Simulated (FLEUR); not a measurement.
**CuPd: 7 runs along one coordinate**

System: CuPd (Pm-3m, 2 atoms in the cell).
Method: Kohn-Sham DFT of a periodic cell, PBE, all-electron, no spin polarisation (FLEUR MaX-R8.1 (later development tree)).

The 7 runs differ only in the geometry, by an even scaling of the cell at fixed fractional positions. The structure derives from an entry of the Crystallography Open Database.

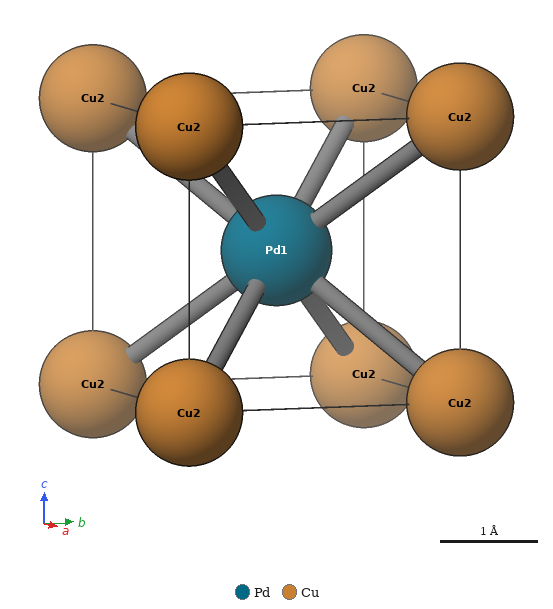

Figure 1. The structure of run 4 (ball-and-stick view of the cell of the calculation, seen slightly off an axis; atoms are numbered from 1 in the order of the input).

### Input of run 4
```
<?xml version="1.0" encoding="UTF-8" standalone="no"?>
<fleurInput fleurInputVersion="0.39">
   <comment>
      CuPd                                                                                                
   </comment>
   <calculationSetup>
      <cutoffs Kmax="4.85" Gmax="15.0" GmaxXC="15.0" numbands="0"/>
      <scfLoop itmax="60" minDistance="0.00001" maxIterBroyd="15" imix="Anderson" alpha="0.05" precondParam="0.0" spinf="2.0" sdNocoIR="T"/>
      <coreElectrons ctail="T" frcor="F" kcrel="0" coretail_lmax="0"/>
      <xcFunctional name="pbe" relativisticCorrections="F"/>
      <magnetism jspins="1"/>
      <soc l_soc="F" theta="0.0" phi="0.0" spav="F"/>
      <expertModes spex="0" secvar="F"/>
      <geometryOptimization l_f="T" forcealpha="1.0" forcemix="BFGS" epsdisp="0.0005" epsforce="0.0002"/>
      <ldaU l_linMix="F" mixParam="0.05" spinf="1.0"/>
   </calculationSetup>
   <cell>
      <bzIntegration valenceElectrons="37.0" mode="hist" fermiSmearingEnergy="0.00183747">
         <kPointListSelection listName="default-1"/>
         <!-- k-points included here -->
         <xi:include xmlns:xi="http://www.w3.org/2001/XInclude" href="kpts.xml"> </xi:include>
      </bzIntegration>
      <!-- symmetry operations included here -->
      <xi:include xmlns:xi="http://www.w3.org/2001/XInclude" href="sym.xml"> </xi:include>
      <bulkLattice scale="1.0">
         <bravaisMatrix>
            <row-1>    5.6465016603047999     0.0000000000000000     0.0000000000000000</row-1>
            <row-2>    0.0000000000000000     5.6465016603047999     0.0000000000000000</row-2>
            <row-3>    0.0000000000000000     0.0000000000000000     5.6465016603047999</row-3>
         </bravaisMatrix>
      </bulkLattice>
   </cell>
   <atomSpecies>
      <species name="Palladium (Pd)" element="Pd" atomicNumber="46">
         <mtSphere radius="2.37" gridPoints="811" logIncrement="0.016"/>
         <atomicCutoffs lmax="10" lnonsphr="8"/>
         <electronConfig flipSpins="F">
            <coreConfig>(1s1/2) (2s1/2) (2p1/2) (2p3/2) (3s1/2) (3p1/2) (3p3/2) (3d3/2) (3d5/2)</coreConfig>
            <valenceConfig>(4s1/2) (4p1/2) (4p3/2) (5s1/2) (4d3/2) (4d5/2)</valenceConfig>
            <stateOccupation state="(5s1/2)" spinUp="0.500000" spinDown="0.500000"/>
            <stateOccupation state="(4d3/2)" spinUp="1.800000" spinDown="1.800000"/>
            <stateOccupation state="(4d5/2)" spinUp="2.700000" spinDown="2.700000"/>
         </electronConfig>
         <energyParameters s="5" p="5" d="4" f="4"/>
         <lo type="SCLO" l="0" n="4" eDeriv="0"/>
         <lo type="SCLO" l="1" n="4" eDeriv="0"/>
         <lo type="SCLO" l="1" n="4" eDeriv="1"/>
         <lo type="SCLO" l="2" n="4" eDeriv="2"/>
         <lo type="SCLO" l="3" n="4" eDeriv="2"/>
      </species>
      <species name="Copper (Cu)" element="Cu" atomicNumber="29">
         <mtSphere radius="2.02" gridPoints="687" logIncrement="0.018"/>
         <atomicCutoffs lmax="8" lnonsphr="6"/>
         <electronConfig flipSpins="F">
            <coreConfig>(1s1/2) (2s1/2) (2p1/2) (2p3/2)</coreConfig>
            <valenceConfig>(3s1/2) (3p1/2) (3p3/2) (4s1/2) (3d3/2) (3d5/2)</valenceConfig>
            <stateOccupation state="(4s1/2)" spinUp="0.500000" spinDown="0.500000"/>
         </electronConfig>
         <energyParameters s="4" p="4" d="3" f="4"/>
         <lo type="SCLO" l="0" n="3" eDeriv="0"/>
         <lo type="SCLO" l="1" n="3" eDeriv="0"/>
         <lo type="SCLO" l="1" n="3" eDeriv="1"/>
         <lo type="SCLO" l="2" n="3" eDeriv="2"/>
         <lo type="SCLO" l="3" n="4" eDeriv="2"/>
      </species>
   </atomSpecies>
   <atomGroups>
      <atomGroup species="Palladium (Pd)">
         <relPos label="                   1">1.000/2.000 1.000/2.000 1.000/2.000</relPos>
         <force calculate="T" relaxXYZ="TTT"/>
      </atomGroup>
      <atomGroup species="Copper (Cu)">
         <relPos label="                   2">.0000000000 .0000000000 .0000000000</relPos>
         <force calculate="T" relaxXYZ="TTT"/>
      </atomGroup>
   </atomGroups>
   <output dos="F" band="F" slice="F">
      <checks vchk="F" cdinf="F"/>
      <bandDOS minEnergy="-.5*Htr" maxEnergy="0.5*Htr" sigma="0.015" storeEVData="T"/>
      <vacuumDOS vacdos="F" integ="F" star="F" nstars="0" locx1="0.0" locy1="0.0" locx2="0.0" locy2="0.0" nstm="0" tworkf="0.0"/>
      <unfoldingBand unfoldBand="F" supercellX="1" supercellY="1" supercellZ="1"/>
      <plotting iplot="0" polar="F">
         <plot TwoD="T" vec1="  1.0  0.0  0.0" vec2="  0.0  1.0  0.0" vec3="  0.0  0.0  1.0" zero="  0.0  0.0  0.0" file="plot"/>
      </plotting>
      <chargeDensitySlicing numkpt="0" minEigenval="0.0" maxEigenval="0.0" nnne="0" pallst="F"/>
      <specialOutput eonly="F"/>
      <moessbauerParams electricFieldGradient="T" isomerShift="T" coreHyperfine="T" valenceHyperfine="T"/>
      <magneticCircularDichroism mcd="F" energyLo="-10.0" energyUp="0.0"/>
   </output>
  <!-- We include the file relax.xml here to enable relaxations (see documentation) -->
  <xi:include xmlns:xi="http://www.w3.org/2001/XInclude" href="relax.xml"> <xi:fallback/> </xi:include>
</fleurInput>
```

Command:
```bash
inpgen -f crystal.txt -profile fastHighL; fleur_MPI
```

Lattice vectors (Å) and fractional positions of run 4:
```
   2.988000    0.000000    0.000000
   0.000000    2.988000    0.000000
   0.000000    0.000000    2.988000
Pd  0.500000  0.500000  0.500000
Cu  0.000000  0.000000  0.000000
```

Run 2 has the same physical settings and fractional positions; its lattice vectors (Å) are:
```
   2.947617    0.000000    0.000000
   0.000000    2.947617    0.000000
   0.000000    0.000000    2.947617
```

### Results, with one run withheld

```tsv
run	volume per atom (Å³)	free energy per atom, from the lowest run given (meV)
1	12.538	56.39
2	12.805	?
3	13.072	14.82
4	13.339	4.47
5	13.605	0.00
6	13.872	0.75
7	14.139	6.10
```

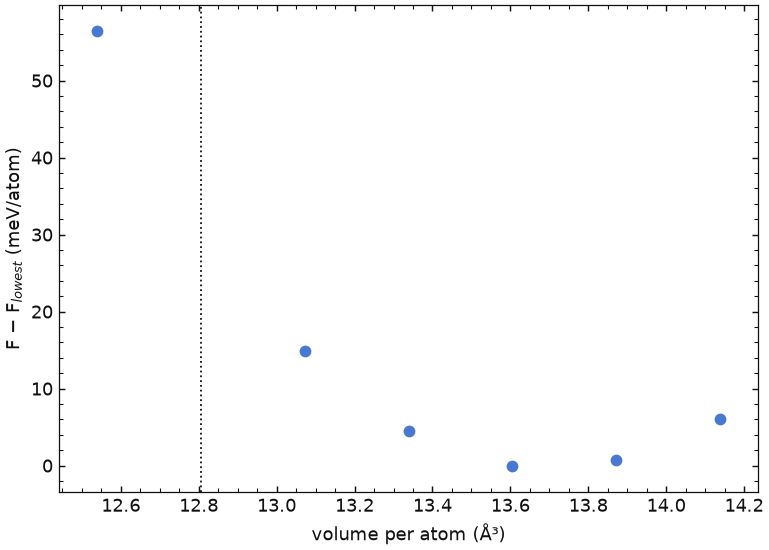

Figure 2. Free energy per atom of the runs given; the dotted line marks run 2.

What should run 2 give?

A cubic polynomial in V^(−2/3) (the Birch–Murnaghan form), fitted to the 6 runs given, misses them by at most 0.01 meV per atom. With x = V^(−2/3) − 0.17717 Å⁻², it reads F = 2.7407 + 2448.8 x + 4.9811e+05 x² + 1.7597e+06 x³ (meV per atom). At run 2 it gives 31.84 meV per atom, and the run itself gives 31.83. The fit has its minimum at 13.697 Å³ per atom, where V d²F/dV² gives 154 GPa: the bulk modulus at this level, since symmetry fixes the shape and the positions.

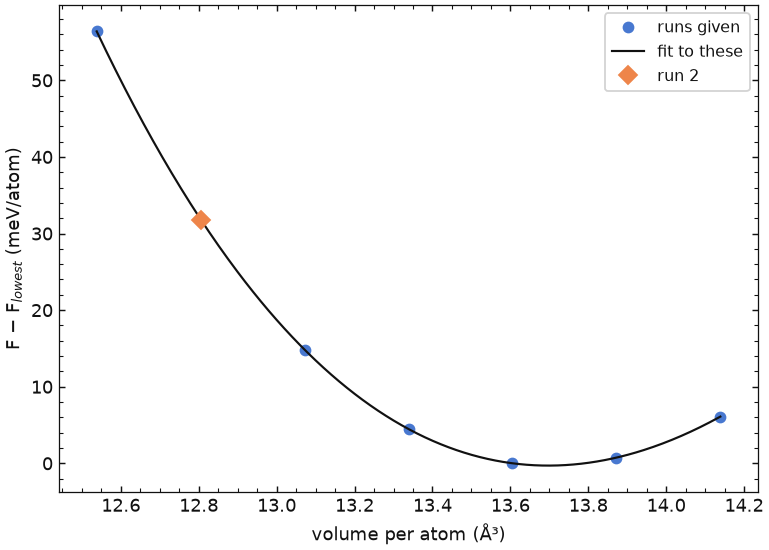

Figure 3. The fit and the withheld run.

### Output (run 2)
```
Welcome to FLEUR        (www.flapw.de)
      MaX-Release 8.1          (www.max-centre.eu)

 ========== k-point set info ==========
 Selected k-point list: default-1
 k-point list type: mesh
 9 x 9 x 9
 Number of k points: 35

 ------------Calculation Setup---------------------------
 Number of MPI-tasks      :            1
 Number of PE/node        :            1
 Number of OMP-threads    :            1
 Most efficient MPI parallelization for:
           1           5           7          35
 Additional eigenvalue parallelization possible
 Number of basis functions:          411
 Approximate size of matrices (H+S) per k-point:         0.003 GB
 --------------------------------------------------------

 Iteration:     1   Distance:      33.46502610 me/bohr^3

 Iteration:     2   Distance:      20.73567322 me/bohr^3

 Iteration:     3   Distance:       9.61818529 me/bohr^3

 Iteration:     4   Distance:       7.89659397 me/bohr^3

 Iteration:     5   Distance:       4.34298740 me/bohr^3

 Iteration:     6   Distance:       3.10278162 me/bohr^3

 Iteration:     7   Distance:       1.60628481 me/bohr^3

 Iteration:     8   Distance:       0.98554932 me/bohr^3

 Iteration:     9   Distance:       0.16745780 me/bohr^3

 Iteration:    10   Distance:       0.43941908 me/bohr^3

 Iteration:    11   Distance:       0.04048769 me/bohr^3

 Iteration:    12   Distance:       0.01699459 me/bohr^3

 Iteration:    13   Distance:       0.00215366 me/bohr^3

 Iteration:    14   Distance:       0.00047531 me/bohr^3

 Iteration:    15   Distance:       0.00026268 me/bohr^3

 Iteration:    16   Distance:       0.00017608 me/bohr^3

 Iteration:    17   Distance:       0.00012630 me/bohr^3

 Iteration:    18   Distance:       0.00006046 me/bohr^3

 Iteration:    19   Distance:       0.00001999 me/bohr^3

 Iteration:    20   Distance:       0.00000190 me/bohr^3

 ********************************************************************
 Run finished successfully
 Stop message:
   all done
 ********************************************************************
```

Wall times with 2 atoms in the input: PBE equation of state (6 runs), 43 to 49 s each; PBE single point, 76 s. They ran on one thread of Arm Neoverse V1. This isn't a like-for-like benchmark. The hosts were shared, so the times are rough.
